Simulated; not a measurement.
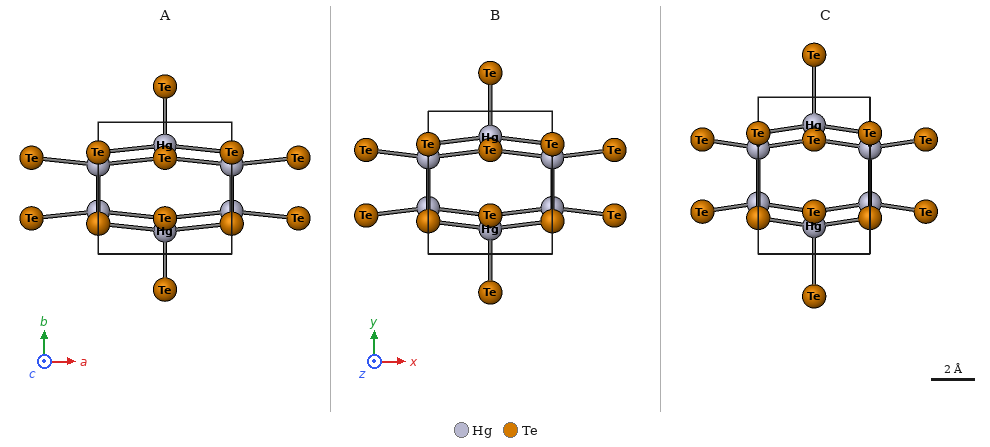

Energy scan for solid HgTe (Cmcm), in which the cell is strained along x and oppositely along y, with the atoms kept at their fractional coordinates. x, y and z are the Cartesian axes of the input. Style: ball-and-stick. Shown: the conventional cell (2 times the calculation's cell), along the c axis. Lengths and directions refer to the drawn axes.

The calculation used DFT r2SCAN, scalar-relativistic, plane waves, PAW. (plane-wave cutoff 500 eV; k-point mesh 12 × 12 × 8; occupations gaussian; smearing width 0.15 eV; no spin polarisation). Energies (free energies at the smearing named) are counted from the relaxed crystal.

> Rank the frames from lowest to highest energy.

Lowest first: B (the strain 0.00, 0.0 meV/atom), A (the strain 0.075, 40.0 meV/atom), C (the strain −0.10, 135.6 meV/atom). Over the whole scan: the lowest computed point lies at the strain 0.00 (0.0 meV/atom). The end points stand at 135.6 meV/atom (−0.10) and 40.0 meV/atom (0.075). The distortion keeps the space group Cmcm. At the strain −0.10 the cell of the drawing goes a 5.907 → 5.316 Å, b 6.784 → 7.463 Å.

Timing: 5 of the runs behind this (r2SCAN single point; inputs of 4 atoms) took 15 s to 2.8 min of wall time each (median 1.8 min), on 1 to 2 threads of AMD EPYC 9R45 (Zen 5) or Intel Xeon at 2.7 GHz. The hosts were shared, and the program was a development build.
